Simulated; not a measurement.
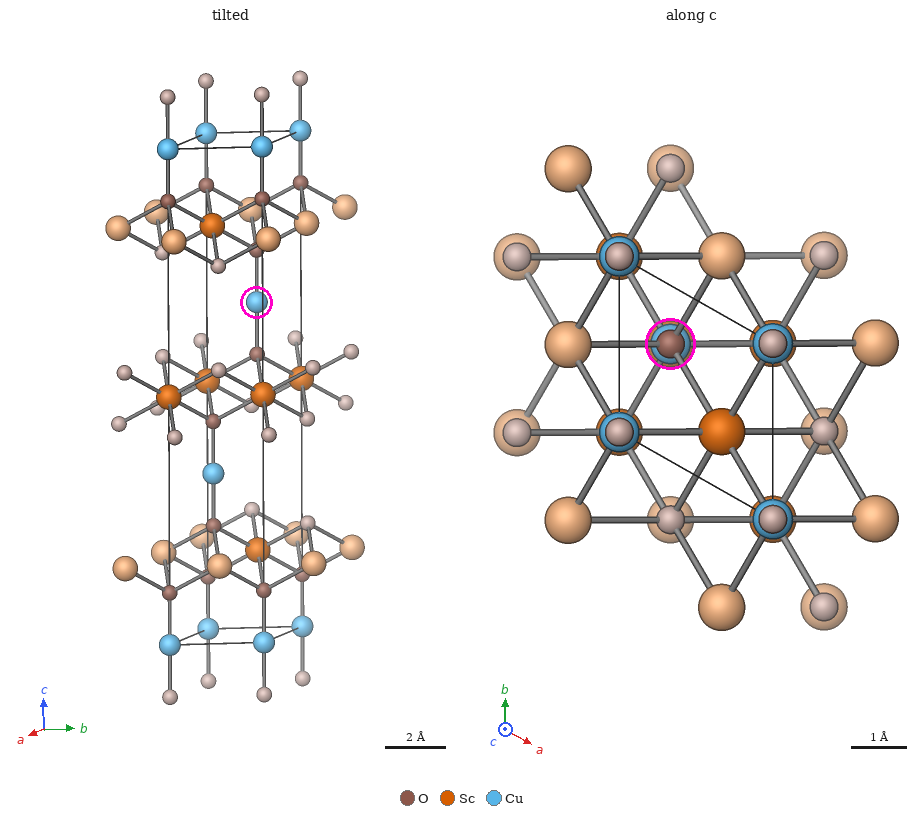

The image is a ball-and-stick drawing of a crystal, viewed slightly off an axis and along the c axis. The lines enclose the drawn cell (a repeat of the simulation cell); boundary atoms appear with their images. Atoms outside the box are added where they are bonded to one inside, in fainter colours.

Unit-cell dimensions: a = 3.22 Å, b = 3.20 Å, c = 17.09 Å, α = 89.79°, β = 89.43°, γ = 119.57°.

Question: Find the formula by counting the atoms in the cell.

Answer: ScCuO2. The cell holds 3 Sc, 3 Cu, 6 O, counting shared atoms by their share.

Question: Name the atom inside the ring and give its neighbours.

Answer: It is a copper atom, bonded to two O in a linear arrangement at about 1.8 Å.

Question: How many neighbours does Sc have, and of what kind?

Answer: Six O in a distorted octahedral arrangement at about 2.1 Å.

Question: In how many dimensions do the bonds extend?

Answer: The bonds build a three-dimensional framework.

Question: What structure would it have without the distortion?

Answer: Strictly the space group is P-1 (No. 2, within 0.01 Å). It is a distorted form of a rhombohedral (trigonal R) structure, space group R-3m (No. 166) within 0.25 Å: delafossite (3R) type.

Origin of the cell: a structure as deposited in the Crystallography Open Database. The cell was then strained or its atoms displaced on purpose. It was set up as input for a calculation with the program.

The run behind this (4 atoms in its input) lasted 3.8 s of wall time on one thread of Intel Xeon Platinum 8488C (Sapphire Rapids), with a peak memory of 0.31 GiB. Launch command: `dft run input.yaml --threads 1 --pin off --max-ram 4096MiB --backend cpu --events-out ev --progress --plain --runs-dir out`. The host was shared, so the time is rough. The program was a development build.
